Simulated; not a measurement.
Given this structure:

```yaml
crystal:
  lattice:
    - [3.08201, 0.00340, -0.01497]
    - [0.00340, 3.06436, 0.00553]
    - [-0.01497, 0.00553, 3.09437]
  atoms:
    - { symbol: Ti, position: [0.00000, 0.00000, 0.00000] }
    - { symbol: Al, position: [0.49810, 0.46081, 0.54918] }
```

What does this file describe?

It has the composition TiAl. Symmetry: P1 (translations only). It is a distorted form of a primitive cubic structure, space group Pm-3m (No. 221) within 0.45 Å: caesium chloride (CsCl, B2) type. The cell holds 2 atoms (1 Ti, 1 Al), Z = 1.

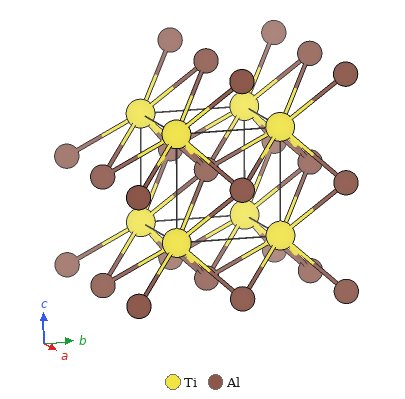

A ball-and-stick rendering, viewed slightly off an axis. One unit cell is framed, with atoms on its boundary repeated. Bonded neighbours in the next cells are drawn too. Colours: titanium yellow, aluminium brown.

Provenance: a structure listed in the Materials Project. The cell was then strained or its atoms displaced on purpose. It was run through an electronic-structure code as a DFT input.

At this level of theory the cell isn't at rest (compressed, at 12 GPa and force components up to 1.3 eV/Å), so its distances can differ from those at equilibrium, the more so the softer the solid.

Run time: the PBEsol single point behind this (2 atoms in its input) took 40 s of wall time on one thread (processor not recorded). The program was a development build.
